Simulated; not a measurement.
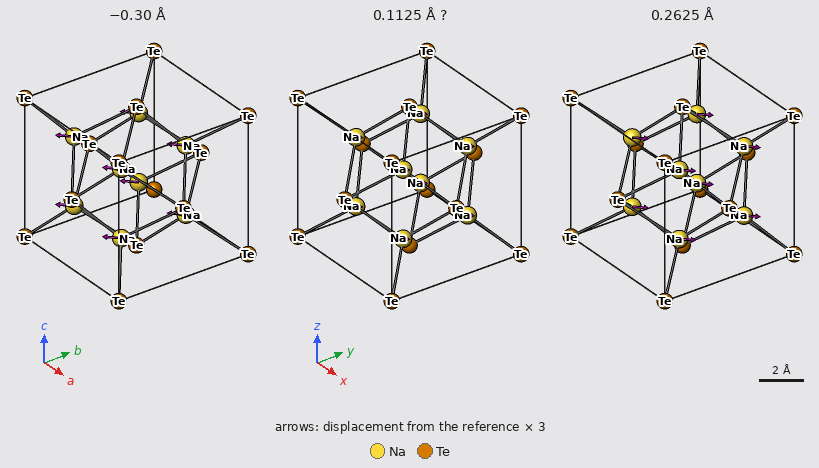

A crystal of Na2Te (Fm-3m): the whole Na sublattice is shifted rigidly, along Cartesian [1 1 0], all else fixed. A ball-and-stick model of the conventional cell (4 times the calculation's cell), seen from a free direction. Purple arrows: displacements from the reference. Lengths and directions refer to the drawn axes.

Method: DFT r2SCAN, scalar-relativistic, plane waves, PAW. Settings: plane-wave cutoff 500 eV; k-point mesh 6 × 6 × 6; occupations gaussian; smearing width 0.05 eV; no spin polarisation. Energies (free energies at the smearing named) are counted from the cell as listed in its source, which wasn't relaxed.

```
displacement (Å)  energy change (meV/cell)
         −0.3000                     108.9
         −0.1500                      26.2
          0.0000                       0.0
          0.0375                       1.6
          0.0750                       6.5
          0.1125                         ?
          0.1875                      41.2
          0.2250                      59.9
          0.2625                      82.4
```

Fill in the missing row.

Answer. A straight line between the two neighbours gives 18.1 meV/cell. A cubic through the four nearest rows (0.0375, 0.0750, 0.1875, 0.2250) gives, with Lagrange weights, (−0.3000)(1.6) + (1.0000)(6.5) + (0.5000)(41.2) + (−0.2000)(59.9) = 14.6 meV/cell. The calculation gives 14.7 meV/cell, so the cubic is 0.1 meV/cell too low and the straight line 3.4 meV/cell too high, as the curve bends upwards here.

The whole profile:

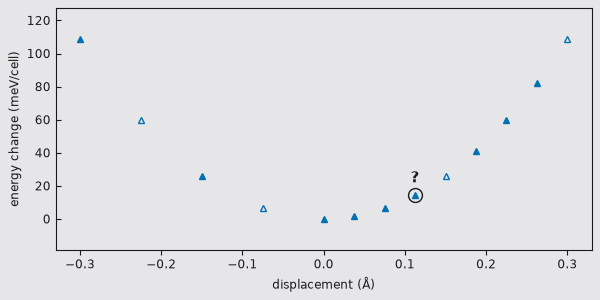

Run times: 9 of the runs behind this (r2SCAN single point; inputs of 3 atoms) took 5.5 to 20 s of wall time each (median 16 s), on one thread of Arm Neoverse V2. Launch command: `dft run input.yaml --threads 1 --pin off --max-ram 2560MiB --backend cpu --events-out ev --progress --plain --runs-dir out`. The hosts were shared with other jobs. The program was a development build.
